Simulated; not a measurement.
## Run report: W, single-point calculation

W (2 atoms in the cell), computed with DFT, PBE, plane waves, PAW, spin-polarised.

The structure derives from an entry of the Crystallography Open Database. Some settings of this run were made unusual or wrong on purpose.

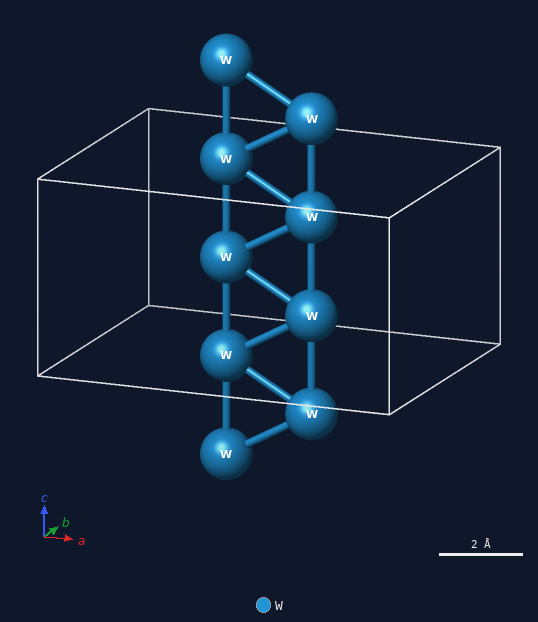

The structure (ball-and-stick view of the 2 repeat of the cell, with the vacuum cut short, seen slightly off an axis; bonded neighbours outside the cell are drawn too).

**Input**
```yaml
crystal:
  lattice:
    - [11.2, 0.0, 0.0]
    - [0.0, 9.3, 0.0]
    - [0.0, 0.0, 2.4745510336]
  atoms:
    - { symbol: W, position: [0.4001672148, 0.5, 0.0], spin: 1.5 }
    - { symbol: W, position: [0.5998327852, 0.5, 0.5], spin: 1.5 }
basis:
  ecutwfc: 420
kpoints:
  mp_grid: { grid: [1, 1, 1] }
hamiltonian:
  xc: pbe
scf:
  occupations: { method: gaussian, width: 0.05 }
  max_iter: 100
output:
  forces: true
  eigenvalues: true
  stress: true
magnetization:
  spin_polarized: true
```

Command:
```bash
dft run input.yaml --threads 2 --pin off --max-ram 5120MiB --backend cpu --events-out ev --progress --plain --runs-dir out
```

**What the program printed**
```
Engine: dft, aarch64-unknown-linux-gnu
Pseudopotentials: kind: paw
Pseudopotential: W, paw, valence charge 14, recommended cutoff 420 eV (normal), W.paw
Functional definition: PBE
  parameter kappa = 0.804
  parameter beta = 0.06672455060314922
  exchange = pbe_x(kappa = kappa, mu = beta*pi^2/3)
  correlation = pbe_c(beta = beta)
Crystal: 2 atoms, lattice volume = 257.749 Å³
Basis set: ecut = 420 eV, 5011 PW (Γ), exchange–correlation on 150×128×36 points (8 copies of the dense FFT grid, shifted against one another)
Bands: 20, of which v1, the nominal top of the filled ones, is band 14 counted from 1 (13 counted from 0)
Symmetry: 8 space group operations
Space group: Pmma (ITA 51), of the structure as read, at distance tolerance 6.4e-5 Å
Magnetic group: BNS 51.289 (UNI 387), of the structure as read, at distance tolerance 6.4e-5 Å
k-points: 1
Non-local potential: W, projectors of the file, l = 0: 3, l = 1: 2, l = 2: 2, l = 3: 1
PAW form: soft (Blöchl's): semilocal exchange-correlation on the pseudo side does not see the compensation charge
PAW one-centre angular grid: W, 590 points (default); XC on 64 Gauss nodes
Initial density: superposition of atomic densities (neutral atoms: chi_scale 0, normalization atom)
Starting moments: Σ|m| = 3 μB on 2 of 2 sites
Initial wavefunctions: pseudopotential atomic-orbital guess
Functional: x = pbe(κ = 0.804, μ = 0.2195149727645171), c = pbe(β = 0.06672455060314922)
SCF iter   1: F=—  HF=-20767.272572 eV  |F-HF|=—  |Δ(HF+E_count)|=         —  Δρ=3.49e-2 (↑3.49e-2 ↓3.34e-2)  dr2=5.73e0  dr2_m=9.06e-1  M=0.000 μB ∫|m|=0.151 μB  β_m=0.30  ethr=3.10e-3  ⟨swp⟩=7.0  Hψ=209  notcnv=0
Mixer restart at iter 1: flushing history
preconditioner: auto → Resta (q_TF=auto, 1.885 Å⁻¹)  ε∞=3.5  [insulator: Δε(μ)=0.752 eV  Ē_g=5.095 eV  σ=0.050 eV  W_gap=1.00  n_scr=30 (ndim 8)  ℏωp=8.0 eV  f_vac=0.675  D(μ)=0.00/eV (n_scr^D=0)  ε∞_Penn≈3.5  vacuum switching on, ρ_ref=1.9e-3 e/Å³]
spin=Collinear: Resta preconditioning applied to the charge; magnetization (m = ρ↑ − ρ↓) channel mixes plain (no charge-response kernel on spin).
SCF iter   2: F=—  HF=-20766.835782 eV  |F-HF|=—  |Δ(HF+E_count)|=   4.37e-1  Δρ=2.46e-2 (↑2.46e-2 ↓2.32e-2)  dr2=2.09e0  dr2_m=4.40e-1  M=0.000 μB ∫|m|=0.122 μB  β_m=0.56  ethr=3.10e-3  ⟨swp⟩=2.5  Hψ=77  notcnv=0  defer=2
SCF iter   3: F=—  HF=-20766.775087 eV  |F-HF|=—  |Δ(HF+E_count)|=   6.07e-2  Δρ=4.75e-3 (↑4.45e-3 ↓4.75e-3)  dr2=1.00e-1  dr2_m=1.39e-2  M=0.000 μB ∫|m|=0.069 μB  β_m=0.58  ethr=3.10e-3  ⟨swp⟩=2.5  Hψ=70  notcnv=0  defer=2
SCF iter   4: F=—  HF=-20766.786740 eV  |F-HF|=—  |Δ(HF+E_count)|=   1.17e-2  Δρ=7.11e-4 (↑7.11e-4 ↓6.57e-4)  dr2=2.33e-3  dr2_m=1.18e-4  M=0.000 μB ∫|m|=0.064 μB  β_m=0.71  ethr=3.58e-4  ⟨swp⟩=2.0  Hψ=76  notcnv=0  defer=2
SCF iter   5: F=—  HF=-20766.787636 eV  |F-HF|=—  |Δ(HF+E_count)|=   8.96e-4  Δρ=1.54e-4 (↑1.40e-4 ↓1.54e-4)  dr2=2.90e-4  dr2_m=3.59e-6  M=0.000 μB ∫|m|=0.067 μB  β_m=0.81  ethr=8.31e-6  ⟨swp⟩=3.0  Hψ=75  notcnv=0  defer=2
SCF iter   6: F=—  HF=-20766.787685 eV  |F-HF|=—  |Δ(HF+E_count)|=   4.86e-5  Δρ=3.82e-5 (↑3.82e-5 ↓2.46e-5)  dr2=2.50e-5  dr2_m=8.53e-7  M=0.000 μB ∫|m|=0.070 μB  β_m=0.90  ethr=1.03e-6  ⟨swp⟩=2.5  Hψ=50  notcnv=0  defer=2
SCF iter   7: F=—  HF=-20766.787699 eV  |F-HF|=—  |Δ(HF+E_count)|=   1.42e-5  Δρ=2.45e-5 (↑1.88e-5 ↓2.45e-5)  dr2=8.58e-7  dr2_m=9.85e-7  M=0.000 μB ∫|m|=0.074 μB  β_m=0.95  ethr=8.91e-8  ⟨swp⟩=2.0  Hψ=52  notcnv=0  defer=2
SCF iter   8: F=—  HF=-20766.787706 eV  |F-HF|=—  |Δ(HF+E_count)|=   6.54e-6  Δρ=2.30e-5 (↑2.08e-5 ↓2.30e-5)  dr2=2.36e-7  dr2_m=1.12e-6  M=0.000 μB ∫|m|=0.079 μB  β_m=0.98  ethr=3.07e-9  ⟨swp⟩=3.0  Hψ=68  notcnv=0  defer=2
SCF iter   9: F=—  HF=-20766.787713 eV  |F-HF|=—  |Δ(HF+E_count)|=   7.30e-6  Δρ=2.37e-5 (↑2.37e-5 ↓2.27e-5)  dr2=3.00e-8  dr2_m=1.27e-6  M=0.000 μB ∫|m|=0.084 μB  β_m=0.99  ethr=8.43e-10  ⟨swp⟩=3.0  Hψ=78  notcnv=0  defer=2
SCF iter  10: F=—  HF=-20766.787719 eV  |F-HF|=—  |Δ(HF+E_count)|=   6.03e-6  Δρ=2.47e-5 (↑2.47e-5 ↓2.39e-5)  dr2=1.44e-8  dr2_m=1.39e-6  M=0.000 μB ∫|m|=0.088 μB  β_m=0.99  ethr=1.07e-10  ⟨swp⟩=4.0  Hψ=84  notcnv=0  defer=2
SCF iter  11: F=-20766.787736 eV  HF=-20766.787733 eV  |F-HF|=3.54e-6  |Δ(HF+E_count)|=   1.37e-5  Δρ=2.66e-5 (↑2.63e-5 ↓2.66e-5)  dr2=7.28e-9  dr2_m=1.65e-6  M=0.000 μB ∫|m|=0.097 μB  β_m=1.00  ethr=5.14e-11  ⟨swp⟩=5.0  Hψ=108  notcnv=0  defer=2
SCF iter  12: F=-20766.787768 eV  HF=-20766.787763 eV  |F-HF|=4.75e-6  |Δ(HF+E_count)|=   3.00e-5  Δρ=3.11e-5 (↑3.11e-5 ↓3.03e-5)  dr2=2.51e-8  dr2_m=2.22e-6  M=0.000 μB ∫|m|=0.114 μB  β_m=1.00  ethr=2.60e-11  ⟨swp⟩=6.0  Hψ=122  notcnv=0  defer=2
SCF iter  13: F=-20766.787840 eV  HF=-20766.787833 eV  |F-HF|=7.37e-6  |Δ(HF+E_count)|=   6.98e-5  Δρ=3.87e-5 (↑3.87e-5 ↓3.77e-5)  dr2=1.10e-7  dr2_m=3.43e-6  M=0.000 μB ∫|m|=0.147 μB  β_m=1.00  ethr=2.60e-11  ⟨swp⟩=6.5  Hψ=139  notcnv=0  defer=2
SCF iter  14: F=-20766.788017 eV  HF=-20766.788005 eV  |F-HF|=1.25e-5  |Δ(HF+E_count)|=   1.72e-4  Δρ=5.40e-5 (↑5.40e-5 ↓4.88e-5)  dr2=2.50e-6  dr2_m=5.73e-6  M=0.000 μB ∫|m|=0.210 μB  β_m=0.84  ethr=2.60e-11  ⟨swp⟩=7.5  Hψ=149  notcnv=0  defer=2
SCF iter  15: F=-20766.788422 eV  HF=-20766.788405 eV  |F-HF|=1.63e-5  |Δ(HF+E_count)|=   4.01e-4  Δρ=8.18e-5 (↑8.18e-5 ↓6.56e-5)  dr2=2.90e-5  dr2_m=6.81e-6  M=0.000 μB ∫|m|=0.329 μB  β_m=0.53  ethr=2.60e-11  ⟨swp⟩=7.5  Hψ=161  notcnv=0  defer=2
SCF iter  16: F=-20766.788709 eV  HF=-20766.788698 eV  |F-HF|=1.07e-5  |Δ(HF+E_count)|=   2.93e-4  Δρ=1.57e-4 (↑1.57e-4 ↓1.35e-4)  dr2=2.31e-4  dr2_m=2.03e-6  M=0.000 μB ∫|m|=0.448 μB  ethr=2.60e-11  ⟨swp⟩=7.0  Hψ=292  notcnv=0
Mixer restart at iter 16: flushing history
iteration 16: the SCF's residuals had fallen too slowly under its mixing. It goes on by minimising its free energy, and can end on another state than longer mixing would; under `scf.algorithm: density_mixing` no SCF does so, but by `scf.convergence.dm_fallback`
SCF iter  17: F=—  HF=-20766.788794 eV  |F-HF|=—  |Δ(HF+E_count)|=   9.62e-5  Δρ=5.34e-5 (↑5.34e-5 ↓4.82e-5)  dr2=5.30e-5  dr2_m=6.00e-7  M=0.000 μB ∫|m|=0.454 μB  ethr=2.60e-11  ⟨swp⟩=4.0  Hψ=355  notcnv=0
SCF iter  18: F=—  HF=-20766.788790 eV  |F-HF|=—  |Δ(HF+E_count)|=   4.20e-6  Δρ=2.66e-5 (↑1.63e-5 ↓2.66e-5)  dr2=1.24e-6  dr2_m=8.58e-7  M=0.000 μB ∫|m|=0.465 μB  ethr=2.60e-11  ⟨swp⟩=3.0  Hψ=229  notcnv=0
SCF iter  19: F=—  HF=-20766.788820 eV  |F-HF|=—  |Δ(HF+E_count)|=   3.02e-5  Δρ=8.58e-6 (↑8.58e-6 ↓7.54e-6)  dr2=7.60e-7  dr2_m=2.12e-8  M=0.000 μB ∫|m|=0.502 μB  ethr=2.60e-11  ⟨swp⟩=3.5  Hψ=230  notcnv=0
SCF iter  20: F=—  HF=-20766.788820 eV  |F-HF|=—  |Δ(HF+E_count)|=   2.32e-8  Δρ=1.93e-6 (↑1.93e-6 ↓1.83e-6)  dr2=5.17e-8  dr2_m=2.62e-10  M=0.000 μB ∫|m|=0.505 μB  ethr=2.60e-11  ⟨swp⟩=2.5  Hψ=176  notcnv=0
SCF iter  21: F=-20766.788820 eV  HF=-20766.788820 eV  |F-HF|=2.98e-10  |Δ(HF+E_count)|=   1.92e-8  Δρ=1.89e-7 (↑1.84e-7 ↓1.89e-7)  dr2=4.20e-10  dr2_m=1.43e-11  M=0.000 μB ∫|m|=0.505 μB  ethr=2.60e-11  ⟨swp⟩=2.0  Hψ=132  notcnv=0
SCF iter  22: F=-20766.788820 eV  HF=-20766.788820 eV  |F-HF|=2.84e-10  |Δ(HF+E_count)|=  3.64e-12  Δρ=1.90e-7 (↑1.84e-7 ↓1.90e-7)  dr2=4.17e-10  dr2_m=1.44e-11  M=0.000 μB ∫|m|=0.505 μB  ethr=1.50e-12  ⟨swp⟩=1.0  Hψ=151  notcnv=0
SCF 1 converged in 22 iterations: F = -20766.788820 eV  dr2 = 4.17e-10
  greatest PAW one-centre occupation: 1.000 electrons in one spin orbital (limit 2), on the W atom at site 0 (counted from 0), in its partial waves of l = 0
```

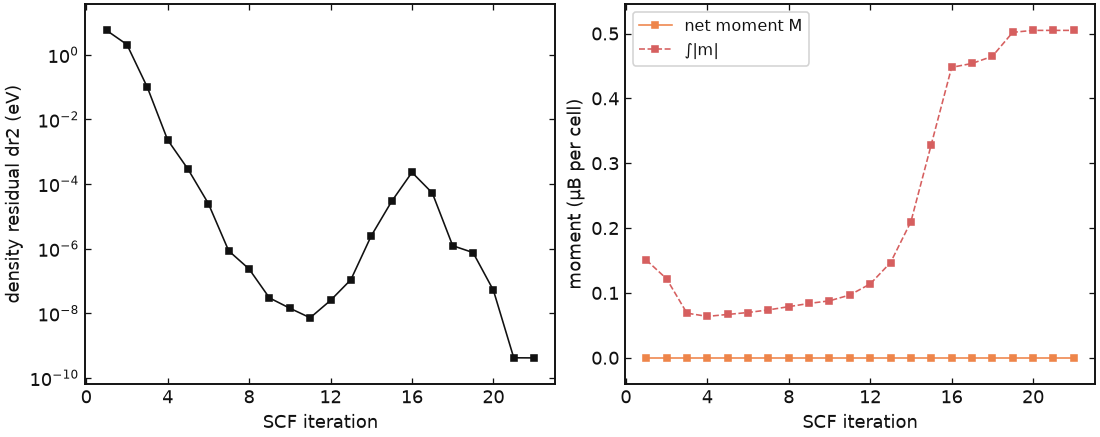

Convergence of the self-consistent field: density residual dr2 and magnetic moment against the SCF iteration. The residual falls unevenly and jumps up by a factor of two or more 5 times on the way down. The net moment stays at 0.0 μB per cell.

```
at 6 of the mixer's solves, the last at iteration 15, it left a direction of its history that read negative out of its fit and stepped the other way along it
SCF converged after 22 iterations
Magnetization: 0.0000 μB (14.0000 up, 14.0000 down)
Absolute magnetization: 0.5143 μB (∫|ρ↑−ρ↓|, with the PAW one-centre terms)
Spin contamination: 0.0836 ħ² per cell (⟨S²⟩ above its minimum at these occupations)
Per-site moments (μB) at R_I (Å): [(-0.04281048458689058, 1.0207523013600002), (-0.042810484586890594, 1.0207523013600002)]
Free energy (F): -20766.788820 eV
Harris-Foulkes:  -20766.788820 eV  (|F-HF|=2.84e-10)
Internal energy: -20766.788820 eV  (E = F + TS)
E sigma→0 (E₀):  -20766.788820 eV
Fermi energy:    -2.161173 eV
--- Per-component energies (eV) ---
  E_band       = -851.355444
  E_kinetic    = 875.414875
  E_local      = -8241.752696  (includes V_loc(G=0)·N_el)
  E_nonlocal   = 11.558376
  E_hartree    = 3608.612520
  E_xc         = -525.623654
  E_vxc        = -466.534603  (∫ρ·V_xc dr)
  E_paw        = -17124.741103  (= ΣΔE_a)
  E_vpaw       = -247.267930  (= ΣTr[D̂ρ^β])
  E_aug_tail   = -0.000122  (compensation charges beyond the density's cutoff)
  E_ewald      = 629.742984
  E_smearing   = -0.000000  (= −TS)
  E_closure    = 0.000000  (closes the sum)
  Σ components = -20766.788820   (vs F -20766.788820, Δ=0.00e0)
--- Forces (eV/Å), atoms counted from 1 ---
  atom   1  W     -6.84144776     0.00000000     0.00000000
  atom   2  W      6.84144776     0.00000000     0.00000000
  max |Σ_I F_I| component: 1.78e-15 eV/Å
--- Stress (GPa, compression-positive) ---
        9.563164       0.000000       0.000000
        0.000000      -0.042537       0.000000
        0.000000       0.000000      -5.040258
  P = ⅓ Tr σ = 1.4935 GPa (14.935 kbar)
--- Band table (eV) ---
  k-point 0 ↑: bands = ["-76.5361", "-76.3938", "-41.5491", "-40.8110", "-40.6237", "-40.3465", "-39.5329", "-39.2789", "-8.0696", "-7.2038", "-4.8475", "-3.9736", "-3.6532", "-2.6978", "-1.6619", "-1.5531", "-0.6020", "-0.3929", "0.0924", "1.4321"]
  k-point 0 ↓: bands = ["-76.5594", "-76.4173", "-41.5411", "-40.8949", "-40.7082", "-40.3356", "-39.5547", "-39.3002", "-8.0366", "-7.2081", "-4.8591", "-4.0170", "-3.7451", "-2.6605", "-1.5713", "-1.5257", "-0.6002", "-0.4476", "0.3594", "1.3658"]
```

**Outcome**

```json
{"quantity": "outcome", "value": "converged"}
{"quantity": "electrons treated", "value": "28"}
{"quantity": "free energy", "value": "−20766.7888 eV"}
{"quantity": "Fermi energy", "value": "−2.161 eV"}
{"quantity": "gap on the k-point mesh", "value": "1.00 eV"}
{"quantity": "net moment of the cell", "value": "0.00 μB"}
{"quantity": "integrated absolute moment", "value": "0.51 μB"}
{"quantity": "largest force (length of the vector)", "value": "6.841 eV/Å"}
{"quantity": "hardware", "value": "2 threads of Arm Neoverse V1, 24 GiB of memory available, shared host"}
{"quantity": "wall time", "value": "9.4 s (CPU time 18 s)"}
{"quantity": "peak memory", "value": "0.39 GiB"}
```

**Diagnosis**

This input holds a deliberate fault: one k-point for a small cell (`kpoints.mp_grid.grid`). One point cannot sample the zone of a small cell. The run converged all the same; its numbers are those of the faulty input and shouldn't be used. The program warns: no lower state was ruled out.
